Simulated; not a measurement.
# Band-structure calculation of ZrO₂ (part 2 of 2)

The same run, continued: ZrO₂ (6 atoms in the cell); DFT, r2SCAN, plane waves, PAW, no spin polarisation; cutoff 500 eV, 10×10×10 k-mesh, fixed occupations. The structure derives from a Materials Project entry. The geometry comes from this level: r2SCAN.

Geometry of the input (Å; fractional positions):
```
-2.0069  2.0069  5.3475
2.0069  -2.0069  5.3475
2.0069  2.0069  -5.3475
Zr 0.0000  0.0000  0.0000
Zr 0.7500  0.2500  0.5000
O  0.7986  0.7986  0.0000
O  0.2014  0.2014  0.0000
O  0.9514  0.4514  0.5000
O  0.5486  0.0486  0.5000
```

File bands.tsv, continued
```
1.400620	-48.382561	-48.382561	-26.347817	-26.347817	-26.100484	-26.100484	-25.639852	-25.639852	-16.252486	-16.252486	-15.818844	-15.818844	-3.561312	-3.561312	-3.220786	-3.220786	-3.067194	-3.067194	-2.242961	-2.242961	-1.025437	-1.025437	-0.211721	-0.211721	5.902329	5.902329	6.001938	6.001938	7.959744
2.183300	-48.408582	-48.367890	-26.347694	-26.239614	-25.872712	-25.836983	-25.695063	-25.605189	-17.113179	-16.954706	-16.033002	-15.970033	-3.467201	-3.456965	-3.049111	-2.849404	-2.612776	-1.619142	-1.547727	-1.370446	-1.354058	-0.623158	-0.539586	-0.266910	5.865003	5.936640	6.397246	6.520805	7.078910
3.019287	-48.394043	-48.394043	-25.968538	-25.968538	-25.863206	-25.863206	-25.683743	-25.683743	-17.112889	-17.112889	-16.881875	-16.881875	-3.116583	-3.116583	-2.924495	-2.924495	-1.290618	-1.290618	-1.020255	-1.020255	-0.614918	-0.614918	0.000000	0.000000	4.989888	4.989888	6.929048	6.929048	7.187569
3.691726	-48.404401	-48.372667	-26.327156	-26.203893	-25.891694	-25.841375	-25.691267	-25.619042	-17.092418	-16.957985	-16.091723	-16.021647	-3.849328	-3.004973	-2.951676	-2.866138	-2.301896	-2.203259	-1.518002	-1.418340	-0.891225	-0.675865	-0.573679	-0.249720	5.836752	5.891622	6.375866	6.570090	7.070923
4.319221	-48.404401	-48.372667	-26.327156	-26.203893	-25.891694	-25.841375	-25.691267	-25.619042	-17.092418	-16.957985	-16.091723	-16.021647	-3.849328	-3.004973	-2.951676	-2.866138	-2.301896	-2.203259	-1.518002	-1.418340	-0.891225	-0.675865	-0.573679	-0.249720	5.836752	5.891622	6.375866	6.570090	7.070923
4.991660	-48.383110	-48.383110	-26.333063	-26.333063	-26.087467	-26.087467	-25.641773	-25.641773	-16.295600	-16.295600	-15.871348	-15.871348	-3.735696	-3.735696	-3.100573	-3.100573	-2.798870	-2.798870	-2.191365	-2.191365	-1.197301	-1.197301	-0.077994	-0.077994	5.823344	5.823344	6.078293	6.078293	7.829100
5.619155	-48.383110	-48.383110	-26.333063	-26.333063	-26.087467	-26.087467	-25.641773	-25.641773	-16.295600	-16.295600	-15.871348	-15.871348	-3.735696	-3.735696	-3.100573	-3.100573	-2.798870	-2.798870	-2.191365	-2.191365	-1.197301	-1.197301	-0.077994	-0.077994	5.823344	5.823344	6.078293	6.078293	7.829100
6.655236	-48.430189	-48.357562	-26.319845	-25.836041	-25.836041	-25.711831	-25.711831	-25.586007	-17.489752	-17.072530	-16.826809	-16.629558	-3.539295	-2.843726	-2.843726	-2.561696	-1.418053	-1.418053	-1.268019	-0.829379	-0.420199	-0.420199	-0.161885	-0.161885	4.543384	5.503813	6.481722	6.949773	6.949773
```

File rho_z.tsv
```
# z_ang	rho[e/angstrom^3]
# format = dft-planar-average/11
# lattice	-2.006943739	2.006943739	5.347541235
# lattice	2.006943739	-2.006943739	5.347541235
# lattice	2.006943739	2.006943739	-5.347541235
# sites	6
# site	40	0.000000000	0.000000000	0.000000000
# site	40	0.000000000	2.006943739	2.673770617
# site	8	0.000000000	0.000000000	8.541373300
# site	8	0.000000000	0.000000000	2.153709169
# site	8	-0.000000000	2.006943739	4.827479786
# site	8	0.000000000	2.006943739	0.520061448
0.000000	7.492647e-1
0.134535	7.425906e-1
0.269070	7.227215e-1
0.403605	6.903171e-1
0.538140	6.469594e-1
0.672675	5.954409e-1
0.807210	5.397438e-1
0.941745	4.847032e-1
1.076280	4.353593e-1
1.210815	3.961030e-1
1.345350	3.699797e-1
1.479885	3.585664e-1
1.614420	3.623833e-1
1.748955	3.812700e-1
1.883491	4.142435e-1
2.018026	4.590194e-1
2.152561	5.118217e-1
2.287096	5.678264e-1
2.421631	6.219968e-1
2.556166	6.698626e-1
2.690701	7.080136e-1
2.825236	7.342808e-1
2.959771	7.475943e-1
3.094306	7.475943e-1
3.228841	7.342808e-1
3.363376	7.080136e-1
3.497911	6.698626e-1
3.632446	6.219968e-1
3.766981	5.678264e-1
3.901516	5.118217e-1
4.036051	4.590194e-1
4.170586	4.142435e-1
4.305121	3.812700e-1
4.439656	3.623833e-1
4.574191	3.585664e-1
4.708726	3.699797e-1
4.843261	3.961030e-1
4.977796	4.353593e-1
5.112331	4.847032e-1
5.246866	5.397438e-1
5.381401	5.954409e-1
5.515936	6.469594e-1
5.650472	6.903171e-1
5.785007	7.227215e-1
5.919542	7.425906e-1
```

File v_z.tsv
```
# z_ang	v_es[eV]	v_tot[eV]
# format = dft-planar-average/11
# xc	r2scan
# density_cutoff_ev	2000
# datasets	Zr=:simpson_from_first_knot:soft:shift=0	O=:simpson_from_first_knot:soft:shift=0
# lattice	-2.006943739	2.006943739	5.347541235
# lattice	2.006943739	-2.006943739	5.347541235
# lattice	2.006943739	2.006943739	-5.347541235
# sites	6
# site	40	0.000000000	0.000000000	0.000000000
# site	40	0.000000000	2.006943739	2.673770617
# site	8	0.000000000	0.000000000	8.541373300
# site	8	0.000000000	0.000000000	2.153709169
# site	8	-0.000000000	2.006943739	4.827479786
# site	8	0.000000000	2.006943739	0.520061448
0.000000	1.759868e0	-9.301117e0
0.134535	1.836872e0	-9.202308e0
0.269070	2.063981e0	-8.917647e0
0.403605	2.428089e0	-8.473641e0
0.538140	2.905976e0	-7.896565e0
0.672675	3.467179e0	-7.210706e0
0.807210	4.081342e0	-6.447555e0
0.941745	4.723009e0	-5.650384e0
1.076280	5.364468e0	-4.871975e0
1.210815	5.966961e0	-4.167938e0
1.345350	6.459522e0	-3.613134e0
1.479885	6.711025e0	-3.335924e0
1.614420	6.624009e0	-3.431435e0
1.748955	6.234211e0	-3.864772e0
1.883491	5.673591e0	-4.507151e0
2.018026	5.045952e0	-5.255271e0
2.152561	4.400212e0	-6.050146e0
2.287096	3.769368e0	-6.836313e0
2.421631	3.178131e0	-7.565567e0
2.556166	2.654636e0	-8.200247e0
2.690701	2.230119e0	-8.713818e0
2.825236	1.932250e0	-9.081687e0
2.959771	1.779172e0	-9.276213e0
3.094306	1.779172e0	-9.276213e0
3.228841	1.932250e0	-9.081687e0
3.363376	2.230119e0	-8.713818e0
3.497911	2.654636e0	-8.200247e0
3.632446	3.178131e0	-7.565567e0
3.766981	3.769368e0	-6.836313e0
3.901516	4.400212e0	-6.050146e0
4.036051	5.045952e0	-5.255271e0
4.170586	5.673591e0	-4.507151e0
4.305121	6.234211e0	-3.864772e0
4.439656	6.624009e0	-3.431435e0
4.574191	6.711025e0	-3.335924e0
4.708726	6.459522e0	-3.613134e0
4.843261	5.966961e0	-4.167938e0
4.977796	5.364468e0	-4.871975e0
5.112331	4.723009e0	-5.650384e0
5.246866	4.081342e0	-6.447555e0
5.381401	3.467179e0	-7.210706e0
5.515936	2.905976e0	-7.896565e0
5.650472	2.428089e0	-8.473641e0
5.785007	2.063981e0	-8.917647e0
5.919542	1.836872e0	-9.202308e0
```

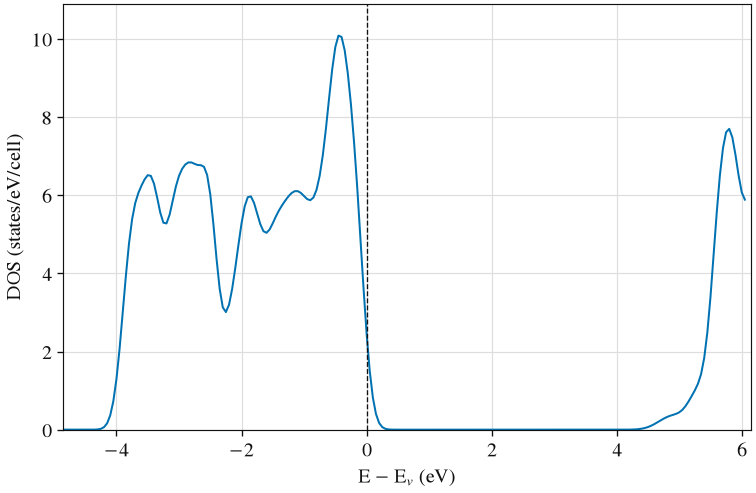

Fig. 1: Density of states (the curve is built from the levels of the k mesh with Gaussians 0.3 eV wide, which also blur the band edges), with energies from the valence-band top. There is a gap of 4.49 eV on the k-point mesh. Small ripples come from the finite k-point mesh.

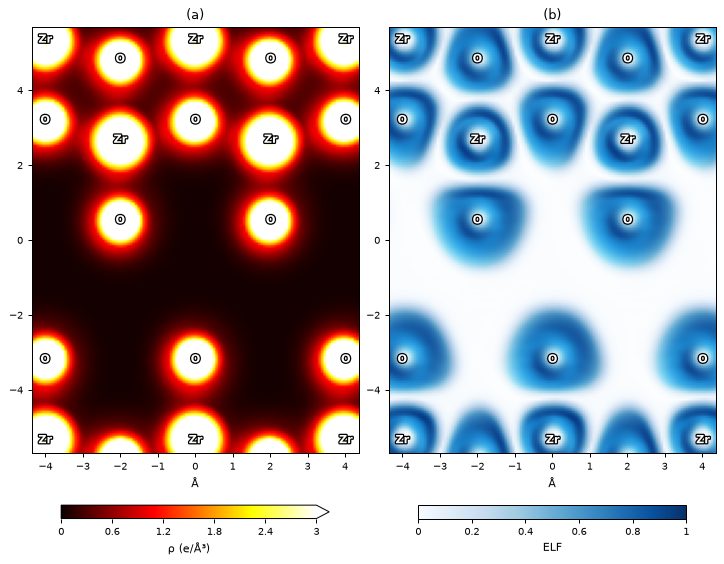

Fig. 2: (a) valence electron density; (b) electron localisation function on the (010) plane of the conventional cell. Zr–O (2.07 Å): the density is about 0.71 e/Å³ at the midpoint; the ELF peaks at about 0.80 in the valence shell of O, 0.6 Å from its nucleus, and drops to about 0.20 between the two atoms. Zr–O (2.15 Å): ρ at the midpoint is about 0.58 e/Å³; the ELF peaks at about 0.85 in the valence shell of O, 0.6 Å from its nucleus, and drops to about 0.20 between the two atoms. Away from the nuclei the density in this plane falls to 0.01 e/Å³ at its lowest. The strong features right at Zr lie inside the PAW spheres (semicore, d or f shells) and say nothing about bonding. The fields are those of the smooth PAW valence density.

Time and hardware: the r2SCAN single point behind this (6 atoms in its input) needed 3.7 s (wall time) on 4 threads of AMD EPYC 9R45 (Zen 5), with a peak memory of 1 GiB. Launch command: `dft run input.yaml --threads 4 --pin off --max-ram 6451MiB --backend cpu --events-out ev --progress --plain --runs-dir out`. The host was shared with other jobs. The program was a development build.
